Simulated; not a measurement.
## Two runs on AlGaAs2

System: AlGaAs2 (R3m, 4 atoms in the cell).
Method of run 1: DFT PBE, scalar-relativistic, plane waves, PAW, no spin polarisation.

The structure derives from a Materials Project entry. Text and figures count atoms from 1; the logs count them from 0 in places.

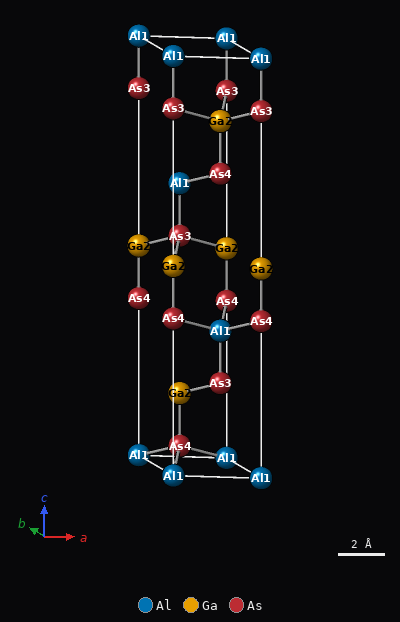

The input geometry (ball-and-stick view of the cell 3 times as large as that of the calculation, set on its symmetry axes, seen slightly off an axis; atoms are numbered from 1 in the order of the input).

Input, run 1:
```yaml
crystal:
  lattice:
    - [1.9624502027, 1.1330211528, 6.40636138]
    - [-1.9624502027, 1.1330211528, 6.40636138]
    - [0.0, -2.2660423056, 6.40636138]
  atoms:
    - { symbol: Al, position: [0.9997300035, 0.9997300035, 0.9997300035] }
    - { symbol: Ga, position: [0.5001571534, 0.5001571534, 0.5001571534] }
    - { symbol: As, position: [0.124709157, 0.124709157, 0.124709157] }
    - { symbol: As, position: [0.6254046861, 0.6254046861, 0.6254046861] }
basis:
  ecutwfc: 420
kpoints:
  mp_grid: { grid: [12, 12, 12] }
hamiltonian:
  xc: pbe
scf:
  occupations: { method: fixed }
output:
  forces: true
  stress: true
  eigenvalues: true
relax:
  adjacent_minimum: "off"
  f_tol: 0.001
  max_steps: 60
  cell: { stress_tol: 0.02, p_target: 25.0 }
```

Command:
```bash
dft run input.yaml --threads 2 --pin off --max-ram 7168MiB --backend cpu --events-out ev --progress --plain --runs-dir out
```

Hardware: 2 threads of Intel Xeon (Granite Rapids), 96 GiB of memory available, shared host.

Output, shortened to warnings, some set-up lines, iterations and results (run 1):
```
Basis set: ecut = 420 eV, 1701 PW (Γ), FFT grids on a1−a3, a2−a3, a3, exchange–correlation on 54×54×96 points (8 copies of the dense FFT grid, shifted against one another)
Symmetry: 6 space group operations
k-points: 189 of 1728 (time reversal used)
Initial density: superposition of atomic densities (neutral atoms: chi_scale 0, normalization atom), corrected by the library's trained network
[...]
SCF iter   1: F=—  HF=-14034.263921 eV  |F-HF|=—  |Δ(HF+E_count)|=         —  Δρ=1.56e-3  dr2=4.36e-3  ethr=1.77e-3  ⟨swp⟩=5.0  Hψ=19368  notcnv=0  defer=560
SCF iter   2: F=—  HF=-14034.261686 eV  |F-HF|=—  |Δ(HF+E_count)|=   2.23e-3  Δρ=8.87e-4  dr2=1.09e-3  ethr=9.47e-6  ⟨swp⟩=2.0  Hψ=9640  notcnv=0  defer=567
SCF iter   3: F=—  HF=-14034.261571 eV  |F-HF|=—  |Δ(HF+E_count)|=   1.15e-4  Δρ=4.86e-4  dr2=2.26e-4  ethr=2.37e-6  ⟨swp⟩=2.0  Hψ=7938  notcnv=0  defer=567
SCF iter   4: F=—  HF=-14034.261466 eV  |F-HF|=—  |Δ(HF+E_count)|=   1.05e-4  Δρ=1.78e-4  dr2=3.09e-5  ethr=4.91e-7  ⟨swp⟩=2.0  Hψ=7867  notcnv=0  defer=555
SCF iter   5: F=—  HF=-14034.261486 eV  |F-HF|=—  |Δ(HF+E_count)|=   2.03e-5  Δρ=6.10e-5  dr2=3.17e-6  ethr=6.71e-8  ⟨swp⟩=2.0  Hψ=9453  notcnv=0  defer=209
[... 37 lines ...]
SCF iter   5: F=—  HF=-14033.222812 eV  |F-HF|=—  |Δ(HF+E_count)|=  6.33e-10  Δρ=2.10e-6  dr2=1.09e-9  ethr=2.31e-11  ⟨swp⟩=2.0  Hψ=9450  notcnv=0  defer=545
SCF iter   6: F=—  HF=-14033.222812 eV  |F-HF|=—  |Δ(HF+E_count)|=   5.09e-9  Δρ=3.91e-7  dr2=4.23e-11  ethr=2.36e-12  ⟨swp⟩=2.0  Hψ=9449  notcnv=0  defer=545
SCF iter   7: F=-14033.222812 eV  HF=-14033.222812 eV  |F-HF|=3.64e-12  |Δ(HF+E_count)|=  3.27e-11  Δρ=7.17e-8  dr2=2.43e-12  ethr=1.00e-12  ⟨swp⟩=10.6  Hψ=32729  notcnv=0
SCF 6 converged in 7 iterations: F = -14033.222812 eV  dr2 = 2.43e-12
relax step   6: F+E_penalty+E_count = -14033.22281199 eV  Δ(F+E_penalty+E_count) = +1.899e-3 eV  max|allowed force component| = 6.459e-4 eV/Å  Δτ_max = 0.0000 Å  P = +24.981 …
basis re-selected at this cell: Δ(F+E_penalty+E_count) = +1.899e-3 eV, ΔP = -0.018 GPa vs the last step (what re-selecting the basis moved, of the pressure what is left beyond the Pulay correction that the steps carried, after the strain that the cell walked since its last selection, with what the …
SCF converged after 7 iterations
Free energy (F): -14033.222812 eV
Harris-Foulkes:  -14033.222812 eV  (|F-HF|=3.64e-12)
Internal energy: -14033.222812 eV  (E = F + TS)
E sigma→0 (E₀):  -14033.222812 eV
Fermi energy:    9.869212 eV
--- Per-component energies (eV) ---
  E_band       = -483.624035
  E_kinetic    = 358.737375
  E_local      = -5959.930131  (includes V_loc(G=0)·N_el)
  E_nonlocal   = -905.420796
  E_hartree    = 3112.740862
  E_xc         = -273.629464
  E_vxc        = -253.913571  (∫ρ·V_xc dr)
  E_paw        = -6125.895921  (= ΣΔE_a)
  E_vpaw       = 51.421398  (= ΣTr[D̂ρ^β])
  E_aug_tail   = -0.000090  (compensation charges beyond the density's cutoff)
  E_ewald      = -4239.824648
  E_smearing   = -0.000000  (= −TS)
  E_closure    = 0.000000  (closes the sum)
  Σ components = -14033.222812   (vs F -14033.222812, Δ=0.00e0)
--- Forces (eV/Å), atoms counted from 1 ---
  atom   1  Al     0.00000000     0.00000000    -0.00048246
  atom   2  Ga     0.00000000     0.00000000    -0.00045431
  atom   3  As    -0.00000000     0.00000000     0.00028980
  atom   4  As     0.00000000     0.00000000     0.00064550
  max |Σ_I F_I| component: 1.47e-6 eV/Å
--- Stress (GPa, compression-positive) ---
       24.980722       0.000000       0.000000
        0.000000      24.980722       0.000000
        0.000000       0.000000      24.982815
  P = ⅓ Tr σ = 24.9814 GPa (249.814 kbar)
--- Relaxed structure (5 steps of the walk, 5 accepted, 1 SCFs on fresh bases) ---
  F+E_penalty+E_count = -14033.22281199 eV   max|allowed force component| = 6.459e-4 eV/Å   (the final SCF, on the basis selected at the relaxed cell)
  cell:  # Å, volume = 74.7975 Å³
    - [1.8774638179330834, 1.083954240677448, 6.125665609241097]
    - [-1.8774638179330834, 1.083954240677448, 6.125665609241097]
[...]
```

The input of run 2 differs as follows (lines with − go, lines with + come):
```diff
+  xc_grid: 4
+  mixing: { algorithm: broyden, beta: 0.2 }
```

Predict how the results change.

The energy doesn't change within 0.01 meV per atom. The SCF takes 44 iterations over all geometry steps against 35.

Output, shortened to warnings, some set-up lines, iterations and results (run 2):
```
Basis set: ecut = 420 eV, 1701 PW (Γ), FFT grids on a1−a3, a2−a3, a3, exchange–correlation on 108×108×192 points (64 copies of the dense FFT grid, shifted against one another)
Symmetry: 6 space group operations
k-points: 189 of 1728 (time reversal used)
Initial density: superposition of atomic densities (neutral atoms: chi_scale 0, normalization atom), corrected by the library's trained network
[...]
SCF iter   1: F=—  HF=-14034.263928 eV  |F-HF|=—  |Δ(HF+E_count)|=         —  Δρ=1.56e-3  dr2=4.36e-3  ethr=1.77e-3  ⟨swp⟩=5.0  Hψ=19368  notcnv=0  defer=560
SCF iter   2: F=—  HF=-14034.262007 eV  |F-HF|=—  |Δ(HF+E_count)|=   1.92e-3  Δρ=1.21e-3  dr2=2.60e-3  ethr=9.47e-6  ⟨swp⟩=2.0  Hψ=9563  notcnv=0  defer=567  κ⁻¹=1.0e0(r=1)
SCF iter   3: F=—  HF=-14034.261531 eV  |F-HF|=—  |Δ(HF+E_count)|=   4.76e-4  Δρ=5.80e-4  dr2=5.90e-4  ethr=5.64e-6  ⟨swp⟩=2.0  Hψ=6355  notcnv=0  defer=567  κ⁻¹=1.4e-1(r=2)
SCF iter   4: F=—  HF=-14034.261474 eV  |F-HF|=—  |Δ(HF+E_count)|=   5.65e-5  Δρ=2.95e-4  dr2=9.27e-5  ethr=1.28e-6  ⟨swp⟩=2.0  Hψ=6943  notcnv=0  defer=567  κ⁻¹=1.8e-3(r=3)
SCF iter   5: F=—  HF=-14034.261507 eV  |F-HF|=—  |Δ(HF+E_count)|=   3.27e-5  Δρ=9.20e-5  dr2=6.73e-6  ethr=2.01e-7  ⟨swp⟩=2.0  Hψ=9471  notcnv=0  defer=244  κ⁻¹=4.2e-5(r=4)
[... 46 lines ...]
SCF iter   8: F=—  HF=-14033.222821 eV  |F-HF|=—  |Δ(HF+E_count)|=  5.26e-10  Δρ=3.25e-7  dr2=4.29e-11  ethr=1.00e-12  ⟨swp⟩=2.0  Hψ=9220  notcnv=0  defer=545  κ⁻¹=7.2e-8(r=7)
SCF iter   9: F=—  HF=-14033.222821 eV  |F-HF|=—  |Δ(HF+E_count)|=  8.91e-11  Δρ=1.26e-7  dr2=6.46e-12  ethr=1.00e-12  ⟨swp⟩=1.0  Hψ=5103  notcnv=0  defer=545  κ⁻¹=1.7e-8(r=8)
SCF iter  10: F=-14033.222821 eV  HF=-14033.222821 eV  |F-HF|=1.82e-12  |Δ(HF+E_count)|=  3.46e-11  Δρ=3.42e-8  dr2=5.50e-13  ethr=1.00e-12  ⟨swp⟩=10.2  Hψ=30460  notcnv=0
SCF 6 converged in 10 iterations: F = -14033.222821 eV  dr2 = 5.50e-13
relax step   6: F+E_penalty+E_count = -14033.22282105 eV  Δ(F+E_penalty+E_count) = +1.899e-3 eV  max|allowed force component| = 6.726e-4 eV/Å  Δτ_max = 0.0000 Å  P = +24.981 …
basis re-selected at this cell: Δ(F+E_penalty+E_count) = +1.899e-3 eV, ΔP = -0.018 GPa vs the last step (what re-selecting the basis moved, of the pressure what is left beyond the Pulay correction that the steps carried, after the strain that the cell walked since its last selection, with what the …
SCF converged after 10 iterations
Stability not checked: this state was not tested for a lower state beside it, because the mixer in use, unlike msr1, does not test its closes by its own steps (another_mixer; see scf.mixing.algorithm and scf.lower_state_search)
Free energy (F): -14033.222821 eV
Harris-Foulkes:  -14033.222821 eV  (|F-HF|=1.82e-12)
Internal energy: -14033.222821 eV  (E = F + TS)
E sigma→0 (E₀):  -14033.222821 eV
Fermi energy:    9.869213 eV
--- Per-component energies (eV) ---
  E_band       = -483.624340
  E_kinetic    = 358.737330
  E_local      = -5959.932800  (includes V_loc(G=0)·N_el)
  E_nonlocal   = -905.420777
  E_hartree    = 3112.742046
  E_xc         = -273.629444
  E_vxc        = -253.913541  (∫ρ·V_xc dr)
  E_paw        = -6125.895953  (= ΣΔE_a)
  E_vpaw       = 51.421472  (= ΣTr[D̂ρ^β])
  E_aug_tail   = -0.000090  (compensation charges beyond the density's cutoff)
  E_ewald      = -4239.823133
  E_smearing   = -0.000000  (= −TS)
  E_closure    = -0.000000  (closes the sum)
  Σ components = -14033.222821   (vs F -14033.222821, Δ=0.00e0)
--- Forces (eV/Å), atoms counted from 1 ---
  atom   1  Al     0.00000000    -0.00000000    -0.00041058
  atom   2  Ga     0.00000000    -0.00000000    -0.00052141
  atom   3  As    -0.00000000     0.00000000     0.00025941
  atom   4  As     0.00000000    -0.00000000     0.00067261
  max |Σ_I F_I| component: 3.05e-8 eV/Å
--- Stress (GPa, compression-positive) ---
       24.980666       0.000000      -0.000000
        0.000000      24.980666       0.000000
       -0.000000       0.000000      24.982611
  P = ⅓ Tr σ = 24.9813 GPa (249.813 kbar)
--- Relaxed structure (5 steps of the walk, 5 accepted, 1 SCFs on fresh bases) ---
[...]
```

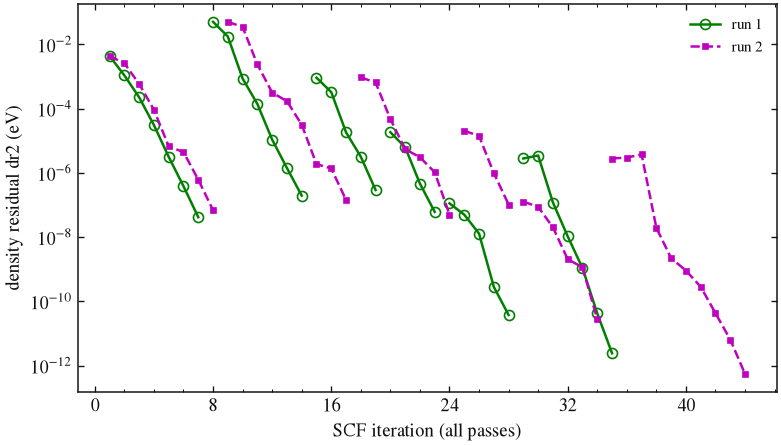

Convergence of the two runs: density residual dr2 against the SCF iteration. A break in a curve parts two SCF passes. Run 1 takes 35 iterations in all, and run 2 takes 44.

The two runs side by side:

| quantity | run 1 | run 2 |
| --- | --- | --- |
| outcome | converged | converged |
| free energy per atom (eV) | −3508.3057 | −3508.3057 |
| gap on the mesh (eV) | 1.03 | 1.03 |
| pressure (GPa) | 24.98 | 24.98 |
| largest force (eV/Å) | 0.001 | 0.001 |
| SCF iterations | 35 | 44 |
| irreducible k-points | 189 | 189 |
| wall time (shared host) | 64 s | 72 s |

For both runs: The cell was relaxed to the target pressure of the input; what is minimised is then the enthalpy E + pV.
